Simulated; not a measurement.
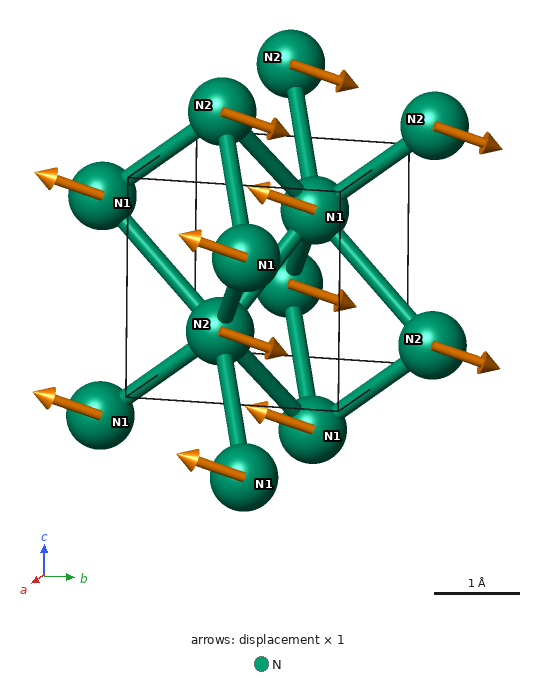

This is a relaxation of crystalline N (set up in P-1) (coarse preliminary run). The starting structure is drawn; orange arrows show the displacements, at their true length.

Style: ball-and-stick. Shown: the cell of the calculation, reduced to other axes, slightly off an axis. Lengths and directions refer to the drawn axes.

Case: input drawn at random.

The calculation used DFT PBE, scalar-relativistic, plane waves, PAW. Settings: plane-wave cutoff 220 eV; occupations gaussian; smearing width 0.1 eV; no spin polarisation; atoms relaxed in a fixed cell; force threshold 0.02 eV/Å; at most 30 steps.

**What happened in the run?**

The energy falls by 4.479 eV per cell of the calculation in 15 accepted moves (17 points after the start). Largest force component: 1.5 eV/Å at the start, 0.0036 eV/Å at the end. The line search rejected the trial step at point 12 of the run, counted from 0. 1 step only repeated the SCF at the same geometry. The largest moves, 0.88 Å, are those of N1 and N2. N1 goes along [0 −3 1]. The cell stays as it was. Among the contacts that change: N1–N2 2.129 → 3.701 Å, N1–N2 (another image) 1.906 → 3.079 Å, N1–N2 (another image) 1.919 → 2.870 Å, N1–N2 (another image) 1.977 → 1.078 Å. The space group stays P-1 (No. 2).

Limits of the set-up: the cutoff lies below the recommended one.

Run time: the PBE relaxation behind this (2 atoms in its input) needed 7.6 s of wall time on one thread (processor not recorded). The command was `dft run input.yaml --threads 1 --pin off --max-ram 1331MiB --backend cpu --events-out ev --progress --plain --runs-dir out`. The program was a development build.
